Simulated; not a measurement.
Given this structure:

```yaml
crystal:
  lattice:
    - [5.85060, 0.00000, 0.00000]
    - [0.00000, 5.85060, 0.00000]
    - [0.00000, 0.00000, 5.85060]
  atoms:
    - { symbol: Pb, position: [0.00000, 0.00000, 0.00000] }
    - { symbol: F, position: [0.25000, 0.75000, 0.75000] }
    - { symbol: F, position: [0.25000, 0.25000, 0.75000] }
    - { symbol: Pb, position: [0.00000, 0.50000, 0.50000] }
    - { symbol: F, position: [0.25000, 0.25000, 0.25000] }
    - { symbol: F, position: [0.25000, 0.75000, 0.25000] }
    - { symbol: Pb, position: [0.50000, 0.00000, 0.50000] }
    - { symbol: F, position: [0.75000, 0.75000, 0.25000] }
    - { symbol: F, position: [0.75000, 0.25000, 0.25000] }
    - { symbol: Pb, position: [0.50000, 0.50000, 0.00000] }
    - { symbol: F, position: [0.75000, 0.25000, 0.75000] }
    - { symbol: F, position: [0.75000, 0.75000, 0.75000] }
```

Describe what this structure looks like.

Formula: PbF$_{2}$. Symmetry: Fm-3m (No. 225), face-centred cubic lattice. Its structure type: fluorite (CaF₂ type). Atoms per cell: 12 (4 Pb, 8 F). Pb sits among eight F in a cubic arrangement at 2.53 Å. The neighbours of F are four Pb in a tetrahedral arrangement at 2.53 Å. The bonds build a three-dimensional framework.

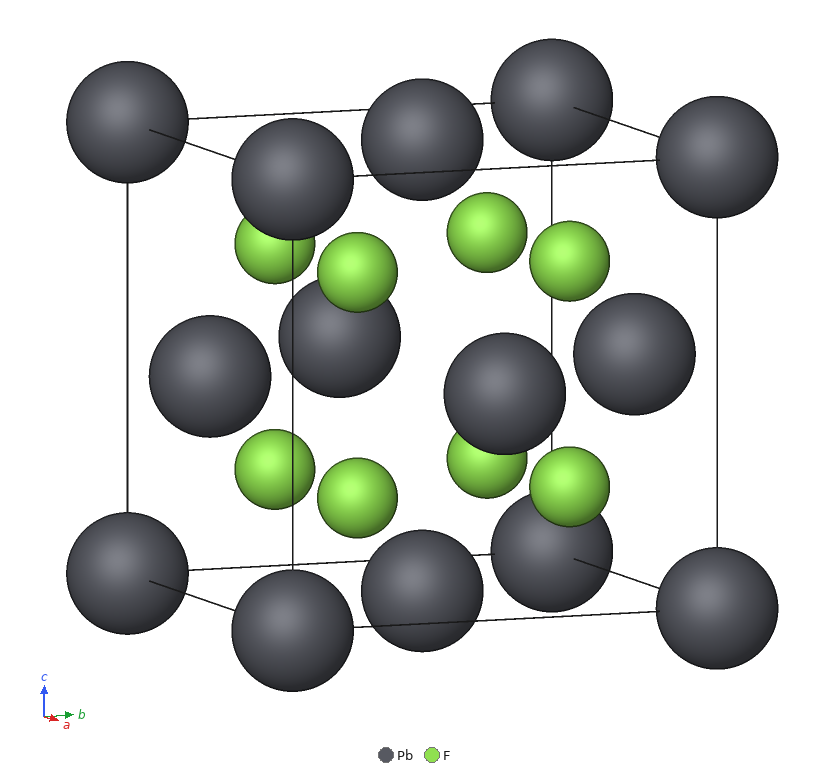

We look at a spheres-only model of the crystal slightly off an axis. One conventional unit cell is framed, with atoms on its boundary repeated. Colours: lead dark grey, fluorine green.

The initial geometry was a structure as deposited in the Crystallography Open Database. The cell was then strained or its atoms displaced on purpose. A calculation with the program used it as input.

The PBEsol single point behind this (3 atoms in its input) took 2 s (wall time) on one thread (processor not recorded). The command was `dft run input.yaml --threads 1 --pin off --max-ram 1228MiB --backend cpu --events-out ev --progress --plain --runs-dir out`. The program was a development build.
